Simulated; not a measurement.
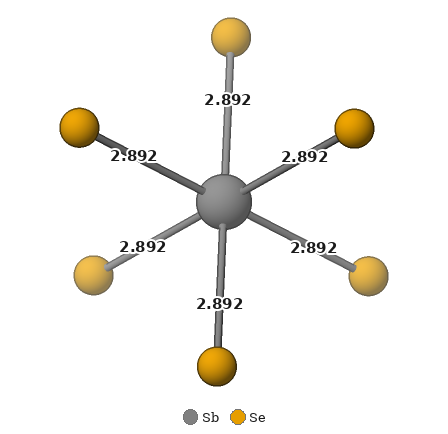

The surroundings of site Sb1 (at 0.667, 0.333, 0.833) in NaSbSe2 in space group R-3m, with bond lengths in Å.

Origin of the cell: the input geometry of an electronic-structure calculation (not necessarily at equilibrium).

```yaml
crystal:
  lattice:
    - [4.11662, 0.00000, 0.00000]
    - [-2.05831, 3.56510, 0.00000]
    - [0.00000, 0.00000, 21.03153]
  atoms:
    - { symbol: Na, position: [0.00000, 0.00000, 0.00000] }
    - { symbol: Sb, position: [0.66667, 0.33333, 0.83333] }
    - { symbol: Se, position: [0.00000, 0.00000, 0.75501] }
    - { symbol: Se, position: [0.33333, 0.66667, 0.91165] }
    - { symbol: Na, position: [0.66667, 0.33333, 0.33333] }
    - { symbol: Sb, position: [0.33333, 0.66667, 0.16667] }
    - { symbol: Se, position: [0.66667, 0.33333, 0.08835] }
    - { symbol: Se, position: [0.00000, 0.00000, 0.24499] }
    - { symbol: Na, position: [0.33333, 0.66667, 0.66667] }
    - { symbol: Sb, position: [0.00000, 0.00000, 0.50000] }
    - { symbol: Se, position: [0.33333, 0.66667, 0.42168] }
    - { symbol: Se, position: [0.66667, 0.33333, 0.57832] }
```

Bond valence s = exp((R0 − d)/b), R0 fitted to published crystal structures with b = 0.37 Å; R0 in Å: Sb3+–Se 2.564.

Q: Calculate the bond-valence sum of Sb1 from the bonds drawn.

A: 6 × 0.412 = 2.47 v.u., against a formal valence of 3: underbonded (bonds long for this ion) by 0.53.

Further R0 (Å): Na+–Se 2.414.

Q: And over the whole structure?

A:
```
site              x, y, z  formal valence  bond-valence sum  difference
 Na1  0.000, 0.000, 0.000              +1              1.18        0.18
 Sb1  0.667, 0.333, 0.833              +3              2.47       -0.53
 Se1  0.000, 0.000, 0.755              −2              1.83       -0.17
```

These sums include all anions within 5 Å. The global instability index (root mean square of the differences over all atoms) is 0.30 v.u.: above 0.2, which by the usual rule of thumb marks a strained structure, or a parameter that doesn't suit the bond. The cell was not relaxed for this table, and a volume that is off by a few per cent shifts all sums together.

Time and hardware: the LDA single point behind this (4 atoms in its input) took 15 s of wall time on one thread (processor not recorded). Launch command: `dft run input.yaml --threads 1 --pin off --max-ram 1228MiB --backend cpu --events-out ev --progress --plain --runs-dir out`. The program was a development build.
